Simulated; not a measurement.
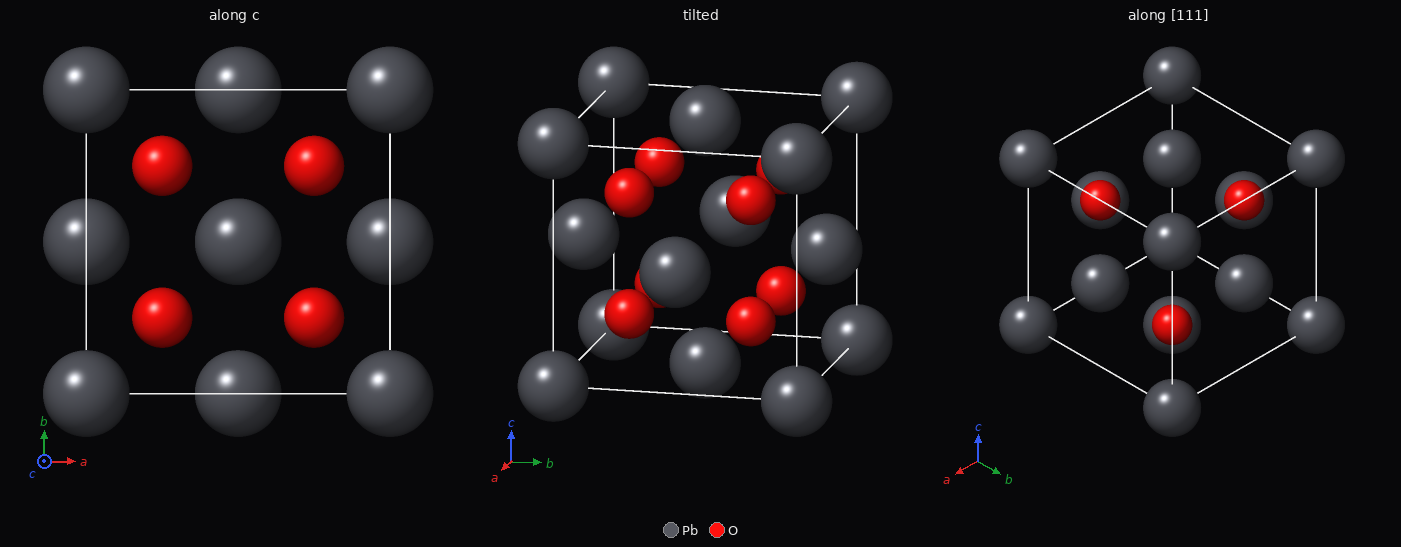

The image is a spheres-only drawing of a crystal, viewed along the c axis, slightly off an axis and along [111]. The frame is the conventional unit cell; atoms at its boundary are shown with their periodic copies.

The cell measures a = 5.51 Å, b = 5.51 Å, c = 5.51 Å, α = 90.00°, β = 90.00°, γ = 90.00°.

The composition is PbO₂.

To which lattice type does it belong?

Answer. Face-centred cubic.

Name the space group.

Answer. Fm-3m (No. 225), with Pb on 4a and O on 8c.

Give the prototype.

Answer. Fluorite (CaF₂ type).

The initial geometry was a structure based on an entry of the Crystallography Open Database. The cell was then strained or its atoms displaced on purpose. It was the input of a calculation with the program.

At this level of theory the cell isn't at rest (stretched, at -7 GPa), so its distances can differ from those at equilibrium, the more so the softer the solid.

Time and hardware: the PBE single point behind this (3 atoms in its input) took 3.1 s (wall time) on one thread of Intel Xeon Platinum 8488C (Sapphire Rapids). The host was shared with other jobs. The program was a development build.
